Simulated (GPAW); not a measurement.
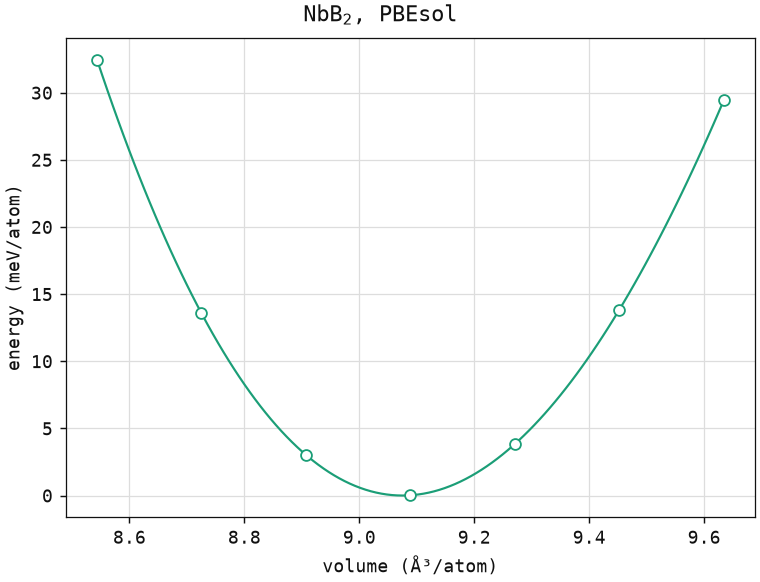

The figure shows the energy against volume for NbB₂, space group P6/mmm (No. 191).

The given structure:
```xyz
3
Lattice="3.0860 0.0000 0.0000 -1.5430 2.6726 0.0000 0.0000 0.0000 3.3060" Properties=species:S:1:pos:R:3 pbc="T T T"
Nb    0.0000    0.0000    0.0000
B     1.5430    0.8909    1.6530
B     0.0000    1.7817    1.6530
```

How it was computed, with GPAW 26.7.0: PAW DFT in plane waves, on a grid or in atomic orbitals, no spin polarisation; energies at scaled volumes of the given cell, shape and fractions fixed, counted from the fit's minimum, third-order Birch-Murnaghan fit. Level: PBEsol.

- k mesh: 10×10×8
- occupations: Fermi–Dirac
- smearing width: 0.05 eV
- potentials: PAW data sets made by gpaw setup for the functional
- wave cutoff: 800 eV
- program settings: basis pw

This calculation gives: equilibrium volume 9.07 Å³/atom and bulk modulus 302 GPa.

Now Nb is replaced by Ti on all its sites, which gives TiB₂ in the same structure. Predict the effect.

The equilibrium volume falls from 9.07 to 8.42 Å³/atom (−7.2 %) and the bulk modulus falls from 302 to 266 GPa (−12 %).

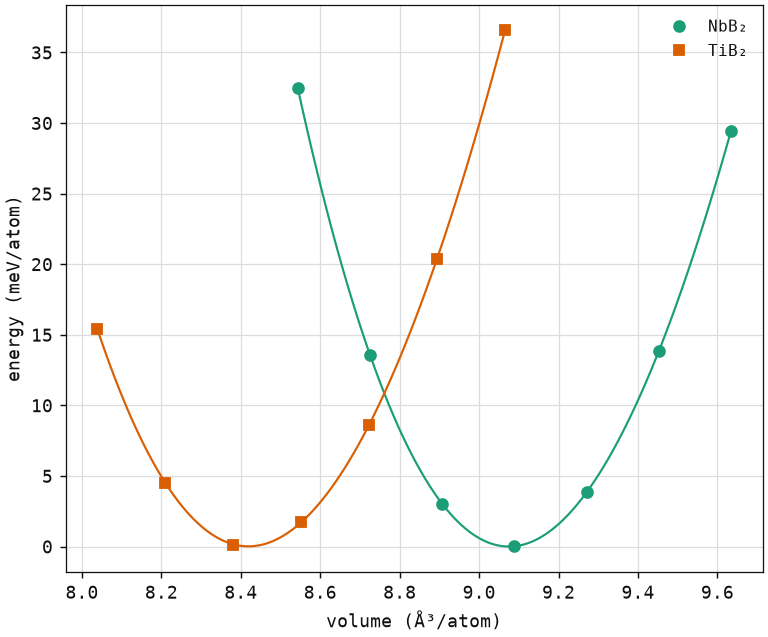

The two results together.

For both, limits of the calculation: the atomic fractions, and in a volume scan the shape, are frozen while scaling, which makes layered, chain and framework solids too stiff.

V0 and the bulk modulus come from third-order Birch–Murnaghan fits.

Of two timed runs behind this (PBEsol equation of state; inputs of 3 atoms), the shorter took 3.8 min of wall time and the longer 5.2 min, on one thread of Arm Neoverse V2 or Intel Xeon Platinum 8259CL (Skylake/Cascade Lake). The hosts were shared with other jobs, which can slow a run.
